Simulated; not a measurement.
## W16Se32F: single-point calculation (part 1 of 2)

System: W16Se32F (defect cell, 49 atoms in the cell).
Method: DFT PBE, scalar-relativistic, plane waves, PAW, spin-polarised.

The structure derives from a Materials Project entry.

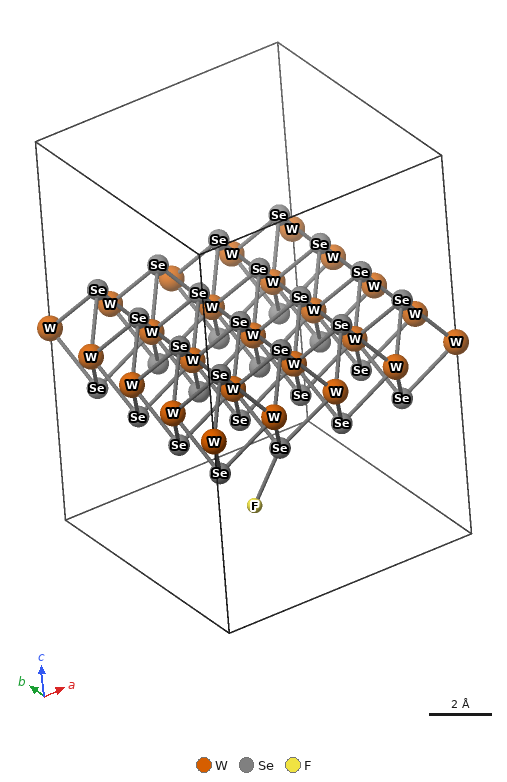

Fig. 1: The structure (ball-and-stick view of the cell of the calculation, with the vacuum cut short, seen slightly off an axis). An atom can appear more than once, as a periodic image.

## The input
```yaml
crystal:
  lattice:
    - [-6.635875, 11.493672, 1.0e-06]
    - [6.635876, 11.493672, 2.0e-06]
    - [1.658969, 2.873418, -16.658142]
  atoms:
    - { symbol: W, position: [0.5015436071, 0.0005074878, 0.0013466195], spin: 0.15 }
    - { symbol: W, position: [0.4998558486, 0.2513788796, 0.0005686797], spin: 0.01 }
    - { symbol: W, position: [0.7502441292, 0.0012343955, 0.0011607754], spin: 0.01 }
    - { symbol: W, position: [3.69233e-05, 0.0015104062, 0.0011359542], spin: 0.02 }
    - { symbol: W, position: [-9.97284e-05, 0.2514511176, 0.0007756148] }
    - { symbol: W, position: [1.59602e-05, 0.5011101552, 0.0011383707], spin: 0.02 }
    - { symbol: W, position: [0.0001253353, 0.7512483513, 0.0011274458] }
    - { symbol: W, position: [0.2491348728, 0.0022993543, 0.0001633601] }
    - { symbol: W, position: [0.2491440428, 0.2516980476, 0.0001393157] }
    - { symbol: W, position: [0.2501561372, 0.5011760394, 0.0007112916], spin: 0.01 }
    - { symbol: W, position: [0.5000548939, 0.5014169908, 0.0006933678] }
    - { symbol: W, position: [0.4998218133, 0.7517268261, 0.0005995572], spin: 0.01 }
    - { symbol: W, position: [0.7499257844, 0.2513485605, 0.0008960114] }
    - { symbol: W, position: [0.7498852889, 0.50150142, 0.0009043271] }
    - { symbol: W, position: [0.7502549243, 0.751141518, 0.0011693843], spin: 0.01 }
    - { symbol: W, position: [0.2501751631, 0.7515434668, 0.0007315581], spin: 0.01 }
    - { symbol: Se, position: [0.8334903149, 0.1097347169, 0.9005067134] }
    - { symbol: Se, position: [0.3303010912, 0.1111338189, 0.901211638], spin: 0.11 }
    - { symbol: Se, position: [0.3334381777, 0.3602116698, 0.8997436621], spin: 0.01 }
    - { symbol: Se, position: [0.3332830741, 0.6099558607, 0.9001319699] }
    - { symbol: Se, position: [0.5840459034, 0.1096485141, 0.9002992483] }
    - { symbol: Se, position: [0.5834221903, 0.3598742005, 0.9000682869] }
    - { symbol: Se, position: [0.8331847214, 0.3599635243, 0.9002173109] }
    - { symbol: Se, position: [0.8334521317, 0.6097432453, 0.9005085286] }
    - { symbol: Se, position: [0.8335875959, 0.8596770921, 0.9005140898] }
    - { symbol: Se, position: [0.0822777686, 0.110188295, 0.899847177] }
    - { symbol: Se, position: [0.0822361042, 0.360815975, 0.8998725552] }
    - { symbol: Se, position: [0.0831399945, 0.6098692735, 0.9003460899] }
    - { symbol: Se, position: [0.0831556702, 0.8600149442, 0.9003705513] }
    - { symbol: Se, position: [0.3334498086, 0.8596696232, 0.8997766217], spin: 0.01 }
    - { symbol: Se, position: [0.5834163496, 0.6098940592, 0.9000773815] }
    - { symbol: Se, position: [0.5840501712, 0.859319848, 0.9003384337] }
    - { symbol: Se, position: [0.8333294569, 0.0597448114, 0.1015865281] }
    - { symbol: Se, position: [0.3332558363, 0.0596661805, 0.1013612589], spin: 0.01 }
    - { symbol: Se, position: [0.3332758718, 0.3094198325, 0.101058975] }
    - { symbol: Se, position: [0.3333717719, 0.5596214028, 0.1011954219] }
    - { symbol: Se, position: [0.5834102569, 0.0596886898, 0.1018539607] }
    - { symbol: Se, position: [0.5830652158, 0.3096631838, 0.1013251572] }
    - { symbol: Se, position: [0.8332866071, 0.3095844358, 0.1014862186] }
    - { symbol: Se, position: [0.8333275865, 0.5593359577, 0.1015902957] }
    - { symbol: Se, position: [0.8334934911, 0.8093975303, 0.1018417615] }
    - { symbol: Se, position: [0.0834629948, 0.0598519016, 0.1016557477] }
    - { symbol: Se, position: [0.0834684478, 0.3090723833, 0.1016333119] }
    - { symbol: Se, position: [0.0837061674, 0.5592721896, 0.1015959819] }
    - { symbol: Se, position: [0.0836964224, 0.8094373717, 0.1016074307] }
    - { symbol: Se, position: [0.3332807762, 0.8100025112, 0.1011113391] }
    - { symbol: Se, position: [0.5830659252, 0.5597994616, 0.1013505294] }
    - { symbol: Se, position: [0.5834140932, 0.8091884879, 0.1018678342] }
    - { symbol: F, position: [0.2519926732, 0.1778544242, 0.7903686908], spin: 0.25 }
magnetization:
  spin_polarized: true
basis:
  ecutwfc: 420
  fft_grid_basis: typed
kpoints:
  mp_grid: { grid: [1, 1, 1] }
hamiltonian:
  xc: pbe
  pseudopotentials: { kind: paw }
scf:
  occupations: { method: gaussian, width: 0.05 }
  n_extra_bands: 18
output:
  forces: true
  stress: false
  eigenvalues: true
  bader: false
  write_density: false
  volumetric_format: npy
  populations: true
  band_densities:
    - { e_range: [-0.78, -0.17] }
    - { e_range: [0.17, 0.78] }
    - { e_range: [-0.21, -0.15] }
    - { e_range: [0.15, 0.21] }
    - { e_range: [-0.63, -0.35] }
    - { e_range: [-1.3, -0.89] }
  dos:
    e_range: [-30, 8]
    de: 0.02
    method: { smearing: { sigma: 0.03, scheme: gaussian } }
    projected: { site_lists: { F: [F], Se: [Se], W: [W] } }
checkpoint:
  read: start.run
  write: ck
  compress: false
  write_wavefunctions: false
  write_every: 100000
```

Launch command:
```bash
dft run input.yaml --threads 8 --pin off --max-ram 16384MiB --backend cpu --events-out ev --progress --plain --runs-dir out
```

## Log
```
Warning: the band count 390 (scf.n_extra_bands) hosts the net moment |M| = 0.6400 μB (N_el = 743) but caps the reachable moment at 2·n_bands − N_el = 37.0000 μB, below the 447 bands that the automatic rule leaves for it — a moment growing past the seed, or the majority channel's smearing tail, pins there with fewer empty majority states than that count leaves; raise or omit scf.n_extra_bands unless the cap is intended
Warning: checkpoint.read: spin seed differs: saved a80ac1b556c7…, current c5615e2c7632…; the loaded state replaces the seed-built initial guess (but the starting_ns of a DFT+U solve that opens without the state's occupation matrices), so the run may converge into the producing seed's basin, or, where the symmetry group that follows from this deck's starting moments and starting_ns does not hold the saved magnetisation, lose that magnetisation at its first build. Where atoms have moved since the state was saved, this difference can also decide whether moments are moved with them. A self-consistent run of this deck without the state starts from its starting moments and, under a DFT+U term, its starting_ns
scf.n_extra_bands = 18 over 372 filled bands (N_el = 743.0): the run solves 390 bands
Engine: dft, aarch64-unknown-linux-gnu
Pseudopotentials: kind: paw
Pseudopotential: W, paw, valence charge 14, recommended cutoff 420 eV (normal), W.paw
Pseudopotential: Se, paw, valence charge 16, recommended cutoff 420 eV (normal), Se.paw
Pseudopotential: F, paw, valence charge 7, recommended cutoff 420 eV (normal), F.paw
Functional definition: PBE
  parameter kappa = 0.804
  parameter beta = 0.06672455060314922
  exchange = pbe_x(kappa = kappa, mu = beta*pi^2/3)
  correlation = pbe_c(beta = beta)
Crystal: 49 atoms, lattice volume = 2541.052 Å³
Basis set: ecut = 420 eV, 49711 PW (Γ), exchange–correlation on 180×180×240 points (8 copies of the dense FFT grid, shifted against one another)
Bands: 390, of which v1, the nominal top of the filled ones, is band 372 counted from 1 (371 counted from 0)
Symmetry: 1 space group operations
Space group: P1 (ITA 1), of the structure as read, at distance tolerance 1.4e-4 Å
Magnetic group: BNS 1.1 (UNI 1), of the structure as read, at distance tolerance 1.4e-4 Å
k-points: 1
Non-local potential: W, projectors of the file, l = 0: 3, l = 1: 2, l = 2: 2, l = 3: 1
Non-local potential: Se, projectors of the file, l = 0: 2, l = 1: 2, l = 2: 3, l = 3: 1
Non-local potential: F, projectors of the file, l = 0: 2, l = 1: 2, l = 2: 1
PAW form: soft (Blöchl's): semilocal exchange-correlation on the pseudo side does not see the compensation charge
PAW one-centre angular grid: W, 590 points (default); XC on 64 Gauss nodes
PAW one-centre angular grid: Se, 590 points (default); XC on 64 Gauss nodes
PAW one-centre angular grid: F, 110 points (default); XC on 64 Gauss nodes
Initial density: read from a saved state, or passed on in memory by an earlier SCF of this step, an earlier step, the calling program or the single point that the run made first
Stability of the state it starts from, as read at its close in the collinear treatment: not read negative (Ritz values of 1 − χ₀K, real part plus size of imaginary part, from 1.0 to 1.1, by its mixing steps under no symmetry); its run was given moments
Starting moments: Σ|m| = 0.64 μB on 14 of 49 sites; this step starts from the density that it was given
Initial wavefunctions: pseudopotential atomic-orbital guess
Functional: x = pbe(κ = 0.804, μ = 0.2195149727645171), c = pbe(β = 0.06672455060314922)
iter 1 solved again at ethr=4.70e-8 eV; its pass at ethr=3.10e-3 eV (dr2=3.49e-4 eV) is discarded
SCF iter   1: F=—  HF=-342001.563921 eV  |F-HF|=—  |Δ(HF+E_count)|=         —  Δρ=9.85e-7 (↑3.83e-7 ↓9.85e-7)  dr2=5.26e-8  dr2_m=3.45e-9  M=1.000 μB ∫|m|=1.174 μB  β_m=0.30  ethr=4.70e-8  ⟨swp⟩=5.0  Hψ=5708  notcnv=0
eigensolver tolerance schedule: the retry pair's looser diagonalisation over-reported the residual by 6644.15 of it (diagonalisation noise at 0.11 of the residual, at the tolerance the schedule requests for it); recorded, not acted on — ethr = c·dr2/N_el stays at c = 1.0e-1
preconditioner: auto → Resta (q_TF=auto, 2.223 Å⁻¹)  ε∞=4.0  [insulator: Δε(μ)=0.368 eV  Ē_g=7.312 eV  σ=0.050 eV  W_gap=1.00  n_scr=468 (ndim 8)  ℏωp=12.6 eV  f_vac=0.599  D(μ)=0.00/eV (n_scr^D=0)  ε∞_Penn≈4.0  vacuum switching on, ρ_ref=3.9e-3 e/Å³]
spin=Collinear: Resta preconditioning applied to the charge; magnetization (m = ρ↑ − ρ↓) channel mixes plain (no charge-response kernel on spin).
SCF iter   2: F=—  HF=-342001.564039 eV  |F-HF|=—  |Δ(HF+E_count)|=   1.18e-4  Δρ=4.96e-7 (↑3.14e-7 ↓4.96e-7)  dr2=1.96e-8  dr2_m=3.54e-10  M=1.000 μB ∫|m|=1.174 μB  β_m=0.25  ethr=7.08e-12  ⟨swp⟩=1.0  Hψ=3349  notcnv=0
SCF iter   3: F=-342001.564039 eV  HF=-342001.564039 eV  |F-HF|=2.91e-10  |Δ(HF+E_count)|=   2.04e-9  Δρ=1.97e-7 (↑1.51e-7 ↓1.97e-7)  dr2=4.19e-9  dr2_m=8.30e-11  M=1.000 μB ∫|m|=1.174 μB  ethr=2.64e-12  ⟨swp⟩=1.0  Hψ=1865  notcnv=0
SCF 1 converged in 3 iterations: F = -342001.564039 eV  dr2 = 4.19e-9
  greatest PAW one-centre occupation: 1.000 electrons in one spin orbital (limit 2), on the Se atom at site 17 (counted from 0), in its partial waves of l = 2
NSCF: frozen V_eff on 1 k-points
SCF converged after 3 iterations
Magnetization: 1.0000 μB (372.0000 up, 371.0000 down)
Absolute magnetization: 1.1685 μB (∫|ρ↑−ρ↓|, with the PAW one-centre terms)
Spin contamination: 0.0034 ħ² per cell (⟨S²⟩ above its minimum at these occupations)
Per-site moments (μB) at R_I (Å): [(0.15020828492652213, 1.0477308396574248), (0.00875240052581054, 1.048866997371809), (0.010387634744950297, 1.0492236642722195), (0.016380950888472027, 1.0492087200072486), (-0.001150527164541552, 1.0498697648981756), (0.016420222380841006, 1.049154455613034), (-0.002774770733150691, 1.0494843801320906), (0.0005524555265293496, 1.0374560721466244), (0.0006644381768353593, 1.037468431531702), (0.011896859241337529, 1.0487532561817852), (0.0017353037625091868, 1.0494996359422377), (0.008668880203195586, 1.0486821578597205), (0.002957953300584681, 1.0490907132340557), (0.0029556769239547868, 1.0491149904879646), (0.010377997889259102, 1.0491954771229415), (0.011862507146601675, 1.0488635485577436), (0.003497770533608671, 1.0490907132340557), (0.10984453785446303, 0.8473264038243071), (0.009155214879674384, 1.049910066597525), (0.0004653974965773826, 1.050084622645495), (0.003122837621168735, 1.048866997371809), (-0.00017379919044785349, 1.050112938378269), (3.119861377973241e-5, 1.0498697648981756), (0.0034982387610860864, 1.0491149904879646), (-0.0007441477934731347, 1.0494843801320906), (0.002640294713288092, 1.0492087200072486), (0.002645702862578459, 1.049154455613034), (-0.0006119940052482568, 1.0500713213663997), (-0.0006077012780841905, 1.0500644777900632), (0.009140618806336695, 1.0496952605280228), (-0.00017124924146599412, 1.0500199979421962), (0.0031227278913355297, 1.0486821578597205), (0.0030813004630420677, 1.0492236642722195), (0.007682866007073884, 1.0529233206775988), (0.0013862634543286862, 1.0487532561817852), (0.0014978613810459303, 1.0494996359422377), (0.0018991664408122561, 1.0477308396574248), (-0.0003622615769985116, 1.0497764109280336), (-2.630517965312744e-6, 1.0501163777895066), (0.0030829861458851852, 1.0491954771229415), (-0.0002452307590003997, 1.0501971994674533), (-0.0004911766366627416, 1.0501301752825645), (-0.0004899229778897361, 1.0501160555622888), (-0.0004560687668590622, 1.049976736953257), (-0.00045520518134446817, 1.0501034633111754), (0.001386838182319844, 1.0488635485577436), (-0.0003607475627699286, 1.0497337268139588), (0.0019041673464041105, 1.0478439410055322), (0.25311216902323036, 0.8473264038243071)]
Free energy (F): -342001.564039 eV
Harris-Foulkes:  -342001.564039 eV  (|F-HF|=2.91e-10)
Internal energy: -342001.564039 eV  (E = F + TS)
E sigma→0 (E₀):  -342001.564039 eV
Entropy (-TS):   -0.000000 eV (-0.000 meV/atom)
Fermi energy:    1.655653 eV
--- Per-component energies (eV) ---
  E_band       = -21610.041970
  E_kinetic    = 11207.352799
  E_local      = -512551.850128  (includes V_loc(G=0)·N_el)
  E_nonlocal   = -18961.798762
  E_hartree    = 250421.943947
  E_xc         = -7689.471325
  E_vxc        = -7070.514339  (∫ρ·V_xc dr)
  E_paw        = -198370.802870  (= ΣΔE_a)
  E_vpaw       = 4922.935764  (= ΣTr[D̂ρ^β])
  E_aug_tail   = -0.017920  (compensation charges beyond the density's cutoff)
  E_ewald      = 133943.080220
  E_smearing   = -0.000000  (= −TS)
  E_closure    = 0.000000  (closes the sum)
  Σ components = -342001.564039   (vs F -342001.564039, Δ=0.00e0)
```

Run time: the run behind this (49 atoms in its input, 3 SCF iterations) took 60 s (wall time) on 8 threads of Arm Neoverse V2, with a peak memory of 8.5 GiB. The machine was shared, so the time is rough. The program was a development build.
